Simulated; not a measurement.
**SiC: single-point calculation**

System: SiC (slab, 6 atoms in the cell).
Method: DFT PBEsol, scalar-relativistic, plane waves, PAW, PAW set soft_1, no spin polarisation.

The structure derives from an entry of the Crystallography Open Database. Figures and captions count atoms from 1; the log counts them from 0 in places.

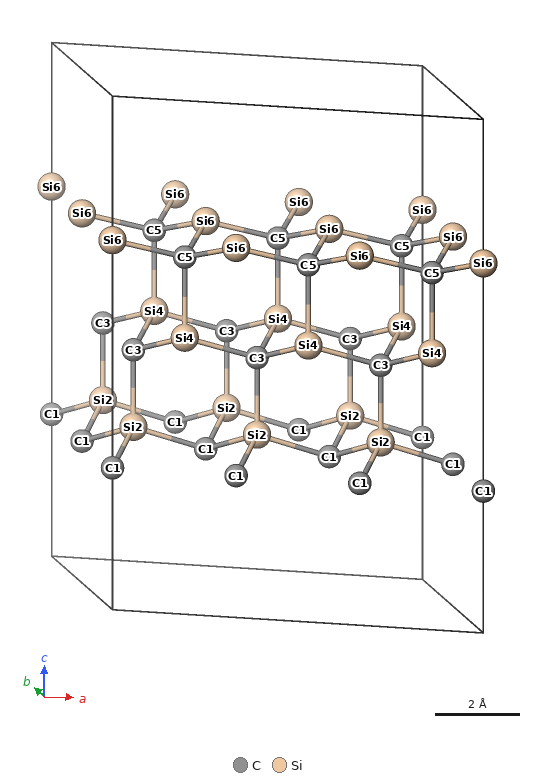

The input geometry (ball-and-stick view of the 3 × 2 repeat of the cell, with the vacuum cut short, seen slightly off an axis; atoms are numbered from 1 in the order of the input). An atom can appear more than once, as a periodic image.

The input
```yaml
crystal:
  lattice:
    - [3.0807229203, 0.0, 0.0]
    - [-1.5403614602, 2.667984311, 0.0]
    - [0.0, 0.0, 22.574256742]
  atoms:
    - { symbol: C, position: [0.0, 0.0, 0.1771929878] }
    - { symbol: Si, position: [0.3333333333, 0.6666666667, 0.2050499375] }
    - { symbol: C, position: [0.3333333333, 0.6666666667, 0.2886207863] }
    - { symbol: Si, position: [0.6666666667, 0.3333333333, 0.3142503987] }
    - { symbol: C, position: [0.6666666667, 0.3333333333, 0.4016497333] }
    - { symbol: Si, position: [0.0, 0.0, 0.4241227896] }
basis:
  ecutwfc: 420
kpoints:
  mp_grid: { grid: [9, 9, 1] }
hamiltonian:
  xc: pbesol
  pseudopotentials: { kind: paw, paw: { folder: soft_1 } }
scf:
  occupations: { method: gaussian, width: 0.05 }
output:
  forces: true
  eigenvalues: true
efield:
  axis: 3
  dipole_correction: true
  ramp_width: 0.04
```

Launched with:
```bash
dft run input.yaml --threads 1 --pin off --max-ram 3072MiB --backend cpu --events-out ev --progress --plain --runs-dir out
```

Output
```
Warning: [file] the record states the generating functional pbe (its physics header spells it `PBE`), which answers neither for hamiltonian.xc's functional nor for the pbesol family's — results may be inconsistent (PPs are generated against a specific XC)
Warning: [file] the record states the generating functional pbe (its physics header spells it `PBE`), which answers neither for hamiltonian.xc's functional nor for the pbesol family's — results may be inconsistent (PPs are generated against a specific XC)
Engine: dft, aarch64-unknown-linux-gnu
Pseudopotentials: kind: paw
Pseudopotential: C, paw, valence charge 4, recommended cutoff 420 eV (normal), [file]
Pseudopotential: Si, paw, valence charge 4, recommended cutoff 420 eV (normal), [file]
Functional definition: PBEsol
  exchange = pbesol_x
  correlation = pbesol_c
Crystal: 6 atoms, lattice volume = 185.545 Å³
Basis set: ecut = 420 eV, 3591 PW (Γ), exchange–correlation on 48×48×320 points (8 copies of the dense FFT grid, shifted against one another)
Bands: 18, of which v1, the nominal top of the filled ones, is band 12 counted from 1 (11 counted from 0)
Symmetry: 6 space group operations
Space group: P3m1 (ITA 156), of the structure as read, at distance tolerance 5.7e-5 Å
k-points: 12 of 81 (time reversal used)
Non-local potential: C, projectors of the file, l = 0: 2, l = 1: 2, l = 2: 1
Non-local potential: Si, projectors of the file, l = 0: 2, l = 1: 2, l = 2: 1
PAW form: soft (Blöchl's): semilocal exchange-correlation on the pseudo side does not see the compensation charge
PAW frozen core: C, regenerated for the run's functional, and the local potential with it (the file was generated under x = pbe(κ = 0.804, μ = 0.2195149727645171), c = pbe(β = 0.06672455060314922))
PAW frozen core: Si, regenerated for the run's functional, and the local potential with it (the file was generated under x = pbe(κ = 0.804, μ = 0.2195149727645171), c = pbe(β = 0.06672455060314922))
PAW one-centre angular grid: C, 110 points (default); XC on 64 Gauss nodes
PAW one-centre angular grid: Si, 110 points (default); XC on 64 Gauss nodes
Initial density: superposition of atomic densities (neutral atoms: chi_scale 0, normalization atom)
Initial wavefunctions: pseudopotential atomic-orbital guess
Functional: x = pbesol(κ = 0.804, μ = 0.12345679012345678), c = pbesol(β = 0.046)
SCF iter   1: F=—  HF=-2609.022327 eV  |F-HF|=—  |Δ(HF+E_count)|=         —  Δρ=8.98e-2  dr2=5.02e1  ethr=3.10e-3  p=-0.000 e·Å  D=-1.34e-7 V/Å  ΔV_dip=0.00 eV  dr2_dipole=1.51e1  V_vac-E_F(+/−)=8.03/8.03 eV  ⟨swp⟩=10.9  Hψ=1907  notcnv=0  defer=2
efield: sawtooth ramp at fractional position 0.7807 (placed from the atoms, in the widest stretch of the axis that holds none; the zero of the levels goes with the place), width 0.0400; the density the first Hamiltonian is built on has a dipole p = -0.000 e·Å; the dipole correction subtracts the counter field D = -1.34e-7 V/Å, which shifts the + side's vacuum level by +0.00 eV against the − side's; the planar-averaged density in the ramp window peaks in size at 2.2e-7 e/Å³
preconditioner: auto → none  [insulator: Δε(μ)=2.346 eV  Ē_g=11.992 eV  σ=0.050 eV  W_gap=1.00  n_scr=12 (ndim 8)  ℏωp=13.4 eV  f_vac=0.567  D(μ)=0.00/eV (n_scr^D=0)  ε∞_Penn≈2.2]
SCF iter   2: F=—  HF=-3027.072702 eV  |F-HF|=—  |Δ(HF+E_count)|=    4.18e2  Δρ=2.89e-1  dr2=7.53e3  ethr=3.10e-3  p=2.783 e·Å  D=2.71e0 V/Å  ΔV_dip=-61.27 eV  dr2_dipole=6.23e3  V_vac-E_F(+/−)=-11.10/50.17 eV  ⟨swp⟩=26.6  Hψ=5308  notcnv=0  defer=57  recentre
preconditioner: auto → LDOS  [insulator: Δε(μ)=0.468 eV  Ē_g=11.440 eV  σ=0.050 eV  W_gap=0.62  n_scr=12 (ndim 8)  ℏωp=13.2 eV  f_vac=0.583  D(μ)=3.91/eV (n_scr^D=14)  ε∞_Penn≈2.3  β→1.0]
SCF iter   3: F=—  HF=-2606.227375 eV  |F-HF|=—  |Δ(HF+E_count)|=    4.21e2  Δρ=7.39e-2  dr2=3.76e1  ethr=3.10e-3  p=0.055 e·Å  D=5.41e-2 V/Å  ΔV_dip=-1.22 eV  dr2_dipole=1.17e1  V_vac-E_F(+/−)=7.19/8.41 eV  ⟨swp⟩=11.8  Hψ=2267  notcnv=0  defer=24
SCF iter   4: F=—  HF=-2604.755268 eV  |F-HF|=—  |Δ(HF+E_count)|=    1.47e0  Δρ=6.37e-2  dr2=3.79e1  ethr=3.10e-3  p=0.104 e·Å  D=1.01e-1 V/Å  ΔV_dip=-2.28 eV  dr2_dipole=1.32e1  V_vac-E_F(+/−)=7.06/9.37 eV  ⟨swp⟩=9.0  Hψ=733  notcnv=0  defer=26
SCF iter   5: F=—  HF=-2604.001414 eV  |F-HF|=—  |Δ(HF+E_count)|=   7.54e-1  Δρ=5.13e-2  dr2=4.42e1  ethr=3.10e-3  p=0.166 e·Å  D=1.62e-1 V/Å  ΔV_dip=-3.65 eV  dr2_dipole=1.82e1  V_vac-E_F(+/−)=5.28/8.94 eV  ⟨swp⟩=5.8  Hψ=641  notcnv=0  defer=18
SCF iter   6: F=—  HF=-2602.230686 eV  |F-HF|=—  |Δ(HF+E_count)|=    1.77e0  Δρ=1.93e-2  dr2=6.30e0  ethr=3.10e-3  p=0.173 e·Å  D=1.68e-1 V/Å  ΔV_dip=-3.80 eV  dr2_dipole=2.22e0  V_vac-E_F(+/−)=3.64/7.41 eV  ⟨swp⟩=7.9  Hψ=669  notcnv=0  defer=18
SCF iter   7: F=—  HF=-2602.148196 eV  |F-HF|=—  |Δ(HF+E_count)|=   8.25e-2  Δρ=1.73e-2  dr2=1.10e1  ethr=3.10e-3  p=0.099 e·Å  D=9.65e-2 V/Å  ΔV_dip=-2.18 eV  dr2_dipole=4.93e0  V_vac-E_F(+/−)=4.61/6.78 eV  ⟨swp⟩=4.8  Hψ=528  notcnv=0  defer=14
SCF iter   8: F=—  HF=-2601.985158 eV  |F-HF|=—  |Δ(HF+E_count)|=   1.63e-1  Δρ=7.89e-3  dr2=2.09e0  ethr=3.10e-3  p=0.094 e·Å  D=9.14e-2 V/Å  ΔV_dip=-2.06 eV  dr2_dipole=9.74e-1  V_vac-E_F(+/−)=4.69/6.75 eV  ⟨swp⟩=3.8  Hψ=262  notcnv=0  defer=16
SCF iter   9: F=—  HF=-2601.951244 eV  |F-HF|=—  |Δ(HF+E_count)|=   3.39e-2  Δρ=2.57e-3  dr2=8.89e-2  ethr=3.10e-3  p=0.090 e·Å  D=8.78e-2 V/Å  ΔV_dip=-1.98 eV  dr2_dipole=2.34e-2  V_vac-E_F(+/−)=4.79/6.78 eV  ⟨swp⟩=2.9  Hψ=281  notcnv=0  defer=16
SCF iter  10: F=—  HF=-2601.953800 eV  |F-HF|=—  |Δ(HF+E_count)|=   2.56e-3  Δρ=3.16e-3  dr2=3.47e-1  ethr=3.70e-4  p=0.103 e·Å  D=1.01e-1 V/Å  ΔV_dip=-2.27 eV  dr2_dipole=1.70e-1  V_vac-E_F(+/−)=4.41/6.68 eV  ⟨swp⟩=5.5  Hψ=446  notcnv=0  defer=18  recentre
SCF iter  11: F=—  HF=-2601.948106 eV  |F-HF|=—  |Δ(HF+E_count)|=   5.69e-3  Δρ=8.79e-4  dr2=1.76e-2  ethr=3.70e-4  p=0.117 e·Å  D=1.14e-1 V/Å  ΔV_dip=-2.57 eV  dr2_dipole=7.90e-3  V_vac-E_F(+/−)=4.08/6.66 eV  ⟨swp⟩=4.2  Hψ=320  notcnv=0  defer=20
SCF iter  12: F=—  HF=-2601.947877 eV  |F-HF|=—  |Δ(HF+E_count)|=   2.29e-4  Δρ=2.84e-4  dr2=2.70e-4  ethr=7.33e-5  p=0.120 e·Å  D=1.17e-1 V/Å  ΔV_dip=-2.63 eV  dr2_dipole=1.30e-5  V_vac-E_F(+/−)=4.02/6.66 eV  ⟨swp⟩=4.1  Hψ=274  notcnv=0  defer=17
SCF iter  13: F=—  HF=-2601.947853 eV  |F-HF|=—  |Δ(HF+E_count)|=   2.36e-5  Δρ=1.15e-4  dr2=8.70e-5  ethr=1.12e-6  p=0.119 e·Å  D=1.16e-1 V/Å  ΔV_dip=-2.62 eV  dr2_dipole=1.71e-5  V_vac-E_F(+/−)=4.02/6.65 eV  ⟨swp⟩=2.9  Hψ=404  notcnv=0  defer=16
SCF iter  14: F=—  HF=-2601.947858 eV  |F-HF|=—  |Δ(HF+E_count)|=   4.80e-6  Δρ=5.26e-5  dr2=4.25e-5  ethr=3.62e-7  p=0.119 e·Å  D=1.16e-1 V/Å  ΔV_dip=-2.62 eV  dr2_dipole=1.66e-5  V_vac-E_F(+/−)=4.03/6.65 eV  ⟨swp⟩=2.1  Hψ=273  notcnv=0  defer=15
SCF iter  15: F=—  HF=-2601.947858 eV  |F-HF|=—  |Δ(HF+E_count)|=   2.44e-7  Δρ=8.94e-6  dr2=2.10e-7  ethr=1.77e-7  p=0.119 e·Å  D=1.16e-1 V/Å  ΔV_dip=-2.62 eV  dr2_dipole=2.41e-8  V_vac-E_F(+/−)=4.03/6.65 eV  ⟨swp⟩=1.8  Hψ=241  notcnv=0  defer=14
SCF iter  16: F=-2601.947859 eV  HF=-2601.947859 eV  |F-HF|=3.06e-8  |Δ(HF+E_count)|=   2.67e-7  Δρ=5.81e-6  dr2=9.93e-8  ethr=4.17e-10  p=0.119 e·Å  D=1.16e-1 V/Å  ΔV_dip=-2.62 eV  dr2_dipole=2.28e-9  V_vac-E_F(+/−)=4.03/6.65 eV  ⟨swp⟩=25.2  Hψ=2806  notcnv=0
SCF 1 converged in 16 iterations: F = -2601.947859 eV  dr2 = 9.93e-8
  greatest PAW one-centre occupation: 0.664 electrons in one spin orbital (limit 2), on the C atom at site 0 (counted from 0), in its partial waves of l = 0
```

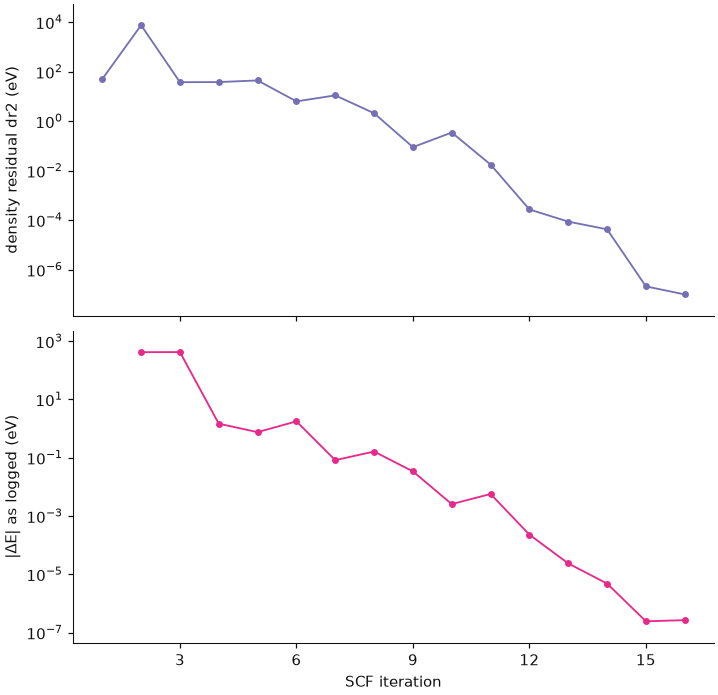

Convergence of the self-consistent field: density residual dr2 and size of the energy change against the SCF iteration. The residual falls unevenly and jumps up by a factor of two or more 2 times on the way down.

```
SCF converged after 16 iterations
Free energy (F): -2601.947859 eV
Harris-Foulkes:  -2601.947859 eV  (|F-HF|=3.06e-8)
Internal energy: -2601.944342 eV  (E = F + TS)
E sigma→0 (E₀):  -2601.946101 eV
Entropy (-TS):   -0.003516 eV (-0.586 meV/atom)
Fermi energy:    -0.074121 eV
Dipole field:    D = 0.116018 V/Å  (p = 0.118963 e·Å, saw-weighted, corrected)
Work function:   Φ+ = 4.0292 eV   Φ− = 6.6482 eV
Levels:          The Fermi level and band energies are counted from a zero that moves with the ramp; work functions are not
--- Per-component energies (eV) ---
  E_band       = -159.748058
  E_kinetic    = 390.292060
  E_local      = -11138.976763  (includes V_loc(G=0)·N_el)
  E_nonlocal   = 138.041904
  E_hartree    = 5399.399835
  E_xc         = -310.508161
  E_vxc        = -320.252305  (∫ρ·V_xc dr)
  E_paw        = -1780.978789  (= ΣΔE_a)
  E_vpaw       = -27.581661  (= ΣTr[D̂ρ^β])
  E_aug_tail   = 0.000150  (compensation charges beyond the density's cutoff)
  E_efield     = 0.006901  (sawtooth field / dipole correction)
  E_vefield    = -0.058895  (∫n·V_field dr)
  E_ewald      = 4700.620537
  E_core_change = 0.157984  (= ΣΔE_core)
  E_smearing   = -0.003516  (= −TS)
  E_closure    = -0.000000  (closes the sum)
  Σ components = -2601.947859   (vs F -2601.947859, Δ=0.00e0)
--- Forces (eV/Å), atoms counted from 1 ---
  atom   1  C      0.00000000    -0.00000000     2.47947253
  atom   2  Si     0.00000000     0.00000000    -3.47487404
  atom   3  C     -0.00000000    -0.00000000     1.00032138
  atom   4  Si     0.00000000     0.00000000    -0.00191890
  atom   5  C      0.00000000    -0.00000000     0.00543453
  atom   6  Si     0.00000000     0.00000000    -0.00831841
  max |Σ_I F_I| component: 1.17e-4 eV/Å
--- Band table (eV; the first three rows and the last of 12) ---
  k-point 0: bands = ["-16.5333", "-15.0938", "-12.8072", "-8.4453", "-5.1555", "-2.8671", "-2.8671", "-2.0059", "-2.0059", "-1.1329", "0.0226", "0.0226", "0.3334", "3.7972", "4.0179", "4.8196", "5.3022", "5.7309"]
  k-point 1: bands = ["-16.3224", "-14.8915", "-12.6046", "-8.2723", "-5.0716", "-3.7950", "-3.1618", "-2.9721", "-2.2362", "-1.0958", "-0.7210", "-0.2041", "0.3924", "4.0523", "4.0999", "5.1051", "5.4671", "5.4972"]
  k-point 2: bands = ["-15.7015", "-14.3016", "-12.0142", "-7.8397", "-6.0337", "-4.8475", "-4.5137", "-3.7703", "-2.7556", "-2.6978", "-0.7130", "-0.4923", "0.2708", "2.8463", "4.1366", "4.7405", "5.6155", "5.9059"]
  k-point 11: bands = ["-12.6363", "-12.0365", "-9.7309", "-9.1664", "-8.5731", "-7.6572", "-6.5383", "-6.4737", "-5.1818", "-3.9198", "-3.3286", "-0.6116", "0.3137", "3.2973", "3.6353", "4.3435", "6.6831", "6.7679"]
```

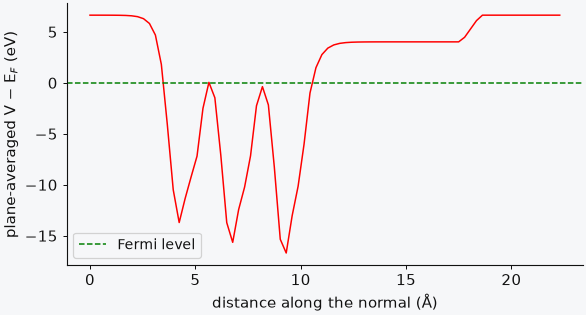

Plane average of the electrostatic potential energy of an electron across the cell, from the Fermi level. The vacuum level lies 4.03 eV above the Fermi level on the upper side and 6.65 eV on the lower.

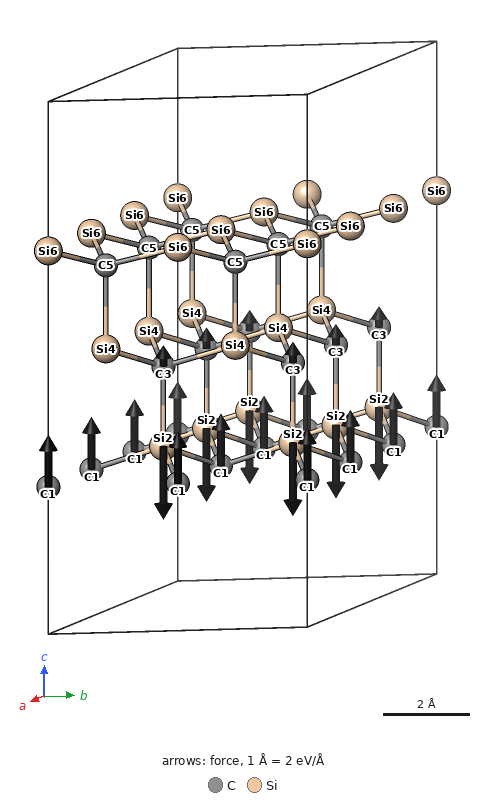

Forces on the atoms as black arrows (ball-and-stick view of the 3 × 2 repeat of the cell, with the vacuum cut short, seen slightly off an axis; atoms are numbered from 1 in the order of the input); the smallest are left out. The largest act on Si2 (3.47 eV/Å); C1 (2.48 eV/Å). The geometry is not a stationary point of this energy.

Summary

- outcome: converged
- electrons treated: 24
- free energy: −2601.9479 eV
- work function, top face: 4.03 eV
- work function, bottom face: 6.65 eV
- Fermi energy: −0.074 eV
- gap on the k-point mesh: none (metallic)
- work function (upper face): 4.03 eV
- largest force (length of the vector): 3.475 eV/Å
- hardware: 1 thread of Arm Neoverse V2, 24 GiB of memory available, shared host
- wall time: 8.1 s
- peak memory: 0.33 GiB

Remarks

Notes on the run: the PAW datasets were made with another functional.
